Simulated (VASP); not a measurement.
## InPt3: 7 runs along one coordinate

System: InPt3 (Pm-3m, 4 atoms in the cell).
Method: Kohn-Sham DFT of a periodic cell, PBEsol, VASP PAW PBE potentials, recommended, no spin polarisation (VASP 6.6.1).

The 7 runs differ only in the geometry, by an even scaling of the cell at fixed fractional positions. The structure derives from an entry of the Crystallography Open Database.

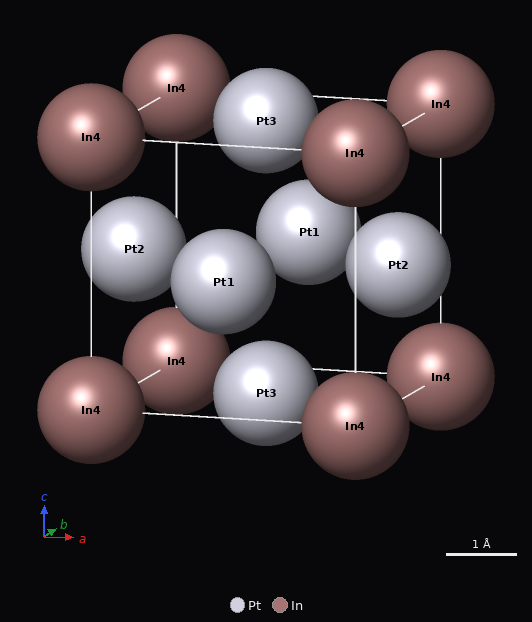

Figure 1. The structure of run 4 (spheres-only view of the cell of the calculation, seen slightly off an axis; atoms are numbered from 1 in the order of the input).

**INCAR of run 4**
```
  PREC = Accurate
  ENCUT = 520
  EDIFF = 1E-7
  ISMEAR = -1
  SIGMA = 0.05
  LREAL = F
  LASPH = T
  NELM = 60
  ALGO = Normal
  ISIF = 2
  LWAVE = F
  LCHARG = F
  GGA = PS
  NBANDS = 30
```

**KPOINTS of run 4**
```
Automatic mesh
0
Gamma
  7 7 7
```

**POSCAR of run 4**
```
InPt3
1.0
    3.9880000000      0.0000000000      0.0000000000
    0.0000000000      3.9880000000      0.0000000000
    0.0000000000      0.0000000000      3.9880000000
Pt In
3 1
Direct
    0.5000000000      0.0000000000      0.5000000000
    0.0000000000      0.5000000000      0.5000000000
    0.5000000000      0.5000000000      0.0000000000
    0.0000000000      0.0000000000      0.0000000000
```

Command:
```bash
cat potpaw_PBE.64/Pt/POTCAR potpaw_PBE.64/In_d/POTCAR > POTCAR
mpirun -np 1 vasp_std > vasp.out
```

Run 6 differs from it as follows:
```diff
-    3.9880000000      0.0000000000      0.0000000000
-    0.0000000000      3.9880000000      0.0000000000
-    0.0000000000      0.0000000000      3.9880000000
+    4.0404797024      0.0000000000      0.0000000000
+    0.0000000000      4.0404797024      0.0000000000
+    0.0000000000      0.0000000000      4.0404797024
```

**Results, with one run withheld**

| run | volume per atom (Å³) | free energy per atom, from the lowest run given (meV) | pressure (GPa) |
| --- | --- | --- | --- |
| 1 | 14.905 | 52.85 | 17.81 |
| 2 | 15.222 | 23.77 | 11.42 |
| 3 | 15.539 | 6.63 | 5.76 |
| 4 | 15.856 | 0.00 | 0.77 |
| 5 | 16.174 | 2.66 | −3.63 |
| 6 | 16.491 | ? | ? |
| 7 | 16.808 | 31.54 | −10.90 |

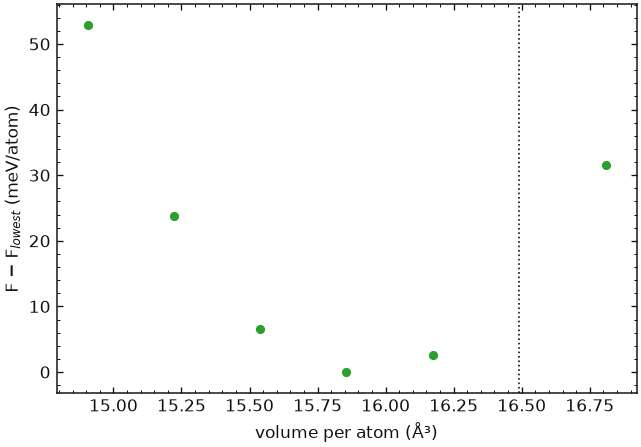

Figure 2. Free energy per atom of the runs given; the dotted line marks run 6.

Estimate the energy of run 6 from the others.

A cubic polynomial in V^(−2/3) (the Birch–Murnaghan form), fitted to the 6 runs given, misses them by under 0.01 meV per atom. With x = V^(−2/3) − 0.15929 Å⁻², it reads F = 1.4641 + 2610 x + 1.0425e+06 x² + 4.3218e+06 x³ (meV per atom). At run 6 it gives 13.50 meV per atom, and the run itself gives 13.50. The slope of the fit gives a pressure −dF/dV of −7.37 GPa there, and the run prints −7.49 GPa. The two needn't agree exactly: the fit is approximate, and the printed stress carries an error of its own. The fit has its minimum at 15.918 Å³ per atom, where V d²F/dV² gives 229 GPa: the bulk modulus at this level, since symmetry fixes the shape and the positions.

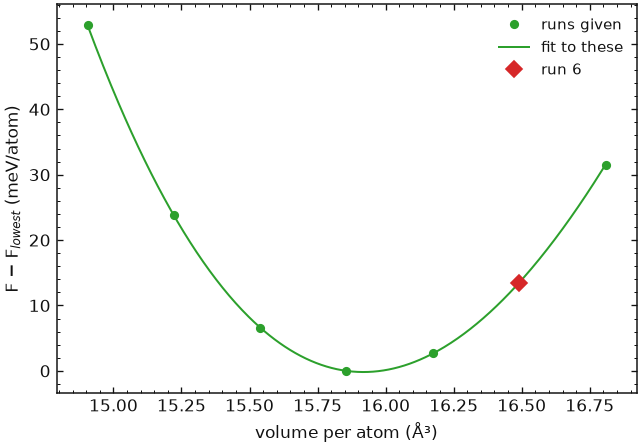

Figure 3. The fit and the withheld run.

**OSZICAR and lines of OUTCAR (run 6)**
```
N       E                     dE             d eps       ncg     rms          rms(c)
DAV:   1     0.377979470901E+03    0.37798E+03   -0.19969E+04  1206   0.171E+03
DAV:   2     0.611791040370E+01   -0.37186E+03   -0.35063E+03  1310   0.439E+02
DAV:   3    -0.257820288555E+02   -0.31900E+02   -0.30646E+02  1372   0.118E+02
DAV:   4    -0.266985172646E+02   -0.91649E+00   -0.91411E+00  1380   0.191E+01
DAV:   5    -0.267359495479E+02   -0.37432E-01   -0.37430E-01  1688   0.410E+00    0.169E+01
DAV:   6    -0.254580362261E+02    0.12779E+01   -0.37913E+00  1374   0.125E+01    0.810E+00
DAV:   7    -0.253446158273E+02    0.11342E+00   -0.14912E-01  1660   0.596E+00    0.411E+00
DAV:   8    -0.253213748434E+02    0.23241E-01   -0.49610E-02  1714   0.204E+00    0.556E-01
DAV:   9    -0.253196953027E+02    0.16795E-02   -0.67614E-03  1656   0.106E+00    0.180E-01
DAV:  10    -0.253196934036E+02    0.18990E-05   -0.19360E-04  1438   0.960E-02    0.612E-02
DAV:  11    -0.253196954638E+02   -0.20601E-05   -0.73402E-06  1554   0.202E-02    0.131E-02
DAV:  12    -0.253196958954E+02   -0.43160E-06   -0.85733E-07  1374   0.550E-03    0.278E-03
DAV:  13    -0.253196958704E+02    0.24976E-07   -0.81968E-08   834   0.253E-03
   1 F= -.25319696E+02 E0= -.25305428E+02  d E =-.285357E-01
[... from OUTCAR:]
  free energy    TOTEN  =       -25.31969587 eV
  energy without entropy =      -25.29116016  energy(sigma->0) =      -25.30542801
 E-fermi :  10.3139     XC(G=0): -13.0111     alpha+bet :-16.5196
  free  energy   TOTEN  =       -25.3196958704 eV
  energy  without entropy=      -25.2911601557  energy(sigma->0) =      -25.30542801
```

Notes: Spin–orbit coupling is left out, which matters for Pt.

Wall time of the runs with 4 atoms in the input: PBEsol equation of state (6 runs), 35 to 55 s each; PBEsol single point, 47 s. They ran on one MPI rank of Intel Xeon Platinum 8259CL (Skylake/Cascade Lake). The times give a sense of scale, and aren't a controlled comparison. The hosts were shared with other jobs.
